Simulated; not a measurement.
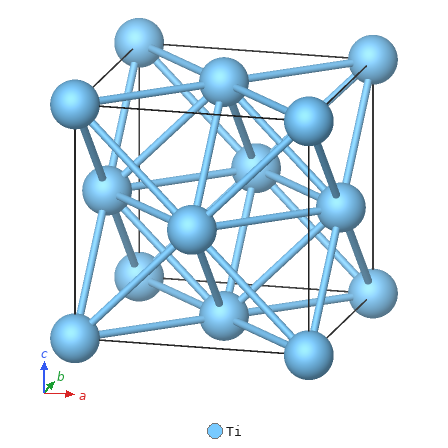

System: Ti, space group Fm-3m (No. 225). The picture shows the conventional cell.

The given structure:
```
CELL_PARAMETERS angstrom
0.00000 2.02790 2.02790
2.02790 0.00000 2.02790
2.02790 2.02790 0.00000
ATOMIC_POSITIONS crystal
Ti 0.00000 0.00000 0.00000
```

Input of one of the runs behind the figure:
```
crystal:
  lattice:
    - [0.0, 1.9851772441, 1.9851772441]
    - [1.9851772441, 0.0, 1.9851772441]
    - [1.9851772441, 1.9851772441, 0.0]
  atoms:
    - { symbol: Ti, position: [0.0, 0.0, 0.0] }
basis:
  ecutwfc: 420
kpoints:
  mp_grid: { grid: [18, 18, 18] }
hamiltonian:
  xc: pbesol
scf:
  occupations: { method: gaussian, width: 0.1 }
output:
  forces: true
  stress: true
  eigenvalues: true
  write_density: true
  write_potential: true
  elf: true
  volumetric_format: npy
relax:
  adjacent_minimum: "off"
  f_tol: 0.008
  max_steps: 50
  cell: { stress_tol: 0.08, p_target: 8.0 }
```

Run as:
```bash
dft run input.yaml --threads 1 --pin off --max-ram 2560MiB --backend cpu --events-out ev --progress --plain --runs-dir out
```

Calculation: volume, enthalpy and cell of a crystal along a series of hydrostatic pressures at zero temperature, keeping its symmetry; changes are against the given cell; the k mesh follows the cell and the gap; plane waves with PAW datasets, Γ-centred k mesh. Level: PBEsol, no spin polarisation.

| setting | value |
| --- | --- |
| wave cutoff | 420 eV |
| occupations | Gaussian |
| k mesh at zero pressure | 18×18×18 |
| smearing width at zero pressure | 0.1 eV |

The change of b equals the change of a; the change of c equals the change of a.

Describe the result: the volume change and change of a against applied pressure. The applied pressure takes the values −3, 0, 3, 8, 15, 30, 60 GPa.

The volume change falls from 2.72 % at applied pressure −3 GPa to −27.04 % at 60 GPa. The change of a falls from 0.90 % at applied pressure −3 GPa to −9.98 % at 60 GPa. The solid is metallic at every point.

| applied pressure (GPa) | volume change (%) | change of a (%) |
| --- | --- | --- |
| −3 | 2.72 | 0.90 |
| 0 | 0.00 | 0.00 |
| 3 | −2.49 | −0.84 |
| 8 | −6.07 | −2.06 |
| 15 | −10.38 | −3.59 |
| 30 | −17.42 | −6.18 |
| 60 | −27.04 | −9.98 |

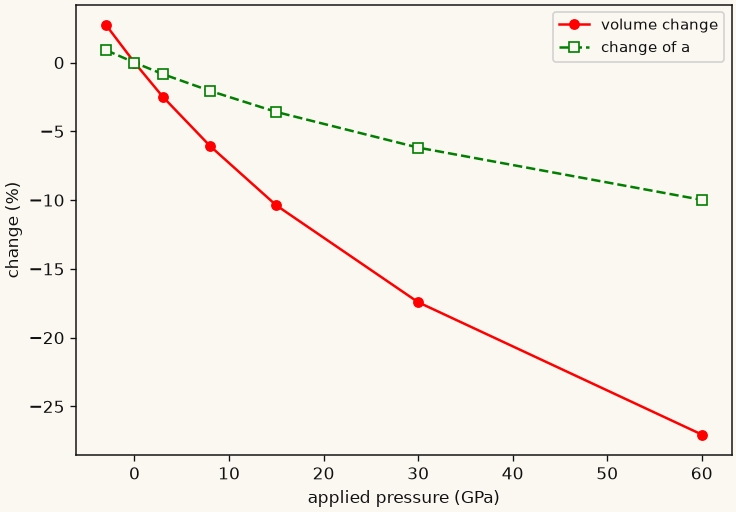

Limits of the calculation: far from the equilibrium volume.

Cost: 7 timed runs behind this needed 5.2 to 25 s of wall time each (median 6.4 s), on one thread of Arm Neoverse V2 or Intel Xeon at 2.5 GHz (Skylake/Cascade Lake). Among them: PBEsol cell relaxation, 25 s. The hosts were shared with other jobs. The program was a development build.
